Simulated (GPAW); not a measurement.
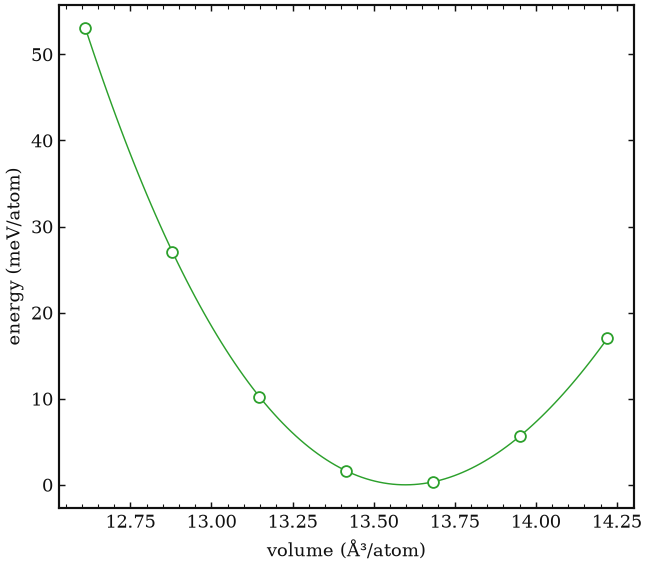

Plotted: energy against volume for Si₂Mo, space group I4/mmm (No. 139).

Cell as given: a = 4.535 Å, b = 4.535 Å, c = 4.535 Å, α = 138.68°, β = 138.68°, γ = 59.86°; 3 atoms.

Computed with GPAW 26.7.0: PAW DFT in plane waves, on a grid or in atomic orbitals, no spin polarisation; energies at scaled volumes of the given cell, shape and fractions fixed, counted from the fit's minimum, third-order Birch-Murnaghan fit. Level: PBE.

k mesh 12×12×12; occupations Fermi–Dirac; smearing width 0.05 eV; potentials GPAW PAW data sets (gpaw data 1.2.1); wave cutoff 600 eV; program settings basis pw.

This calculation gives: equilibrium volume 13.60 Å³/atom and bulk modulus 207 GPa.

Now Si is replaced by Ge on all its sites, which gives Ge₂Mo in the same structure. The second calculation uses k mesh 11×11×11. How do these quantities change?

The equilibrium volume rises from 13.60 to 15.37 Å³/atom (+13 %) and the bulk modulus falls from 207 to 165 GPa (−20 %).

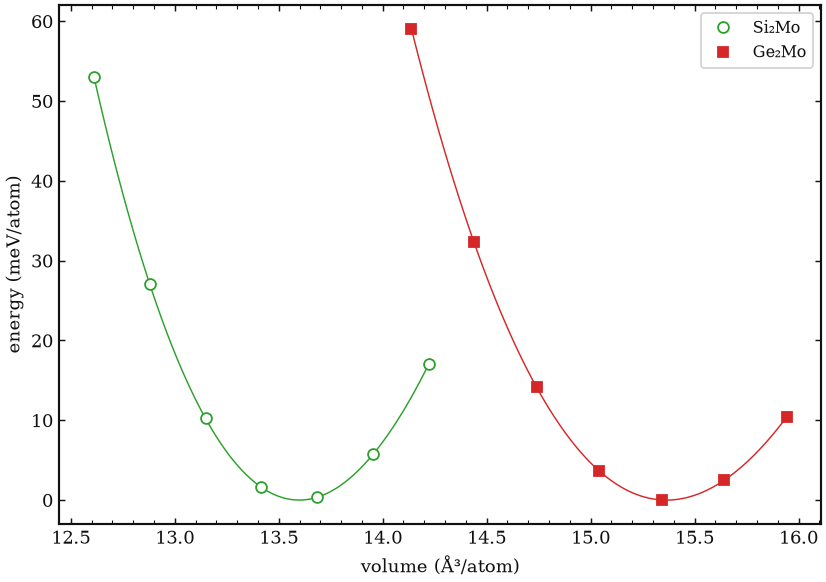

The two results together.

For both, limits of the calculation: the atomic fractions, and in a volume scan the shape, are frozen while scaling, which makes layered, chain and framework solids too stiff.

V0 and the bulk modulus come from third-order Birch–Murnaghan fits.

Time and hardware: two timed runs behind this (PBE equation of state; inputs of 3 atoms) took 16 min of wall time each, on one thread of AMD EPYC 7R43 (Zen 3) or Arm Neoverse V2. The hosts were shared with other jobs.
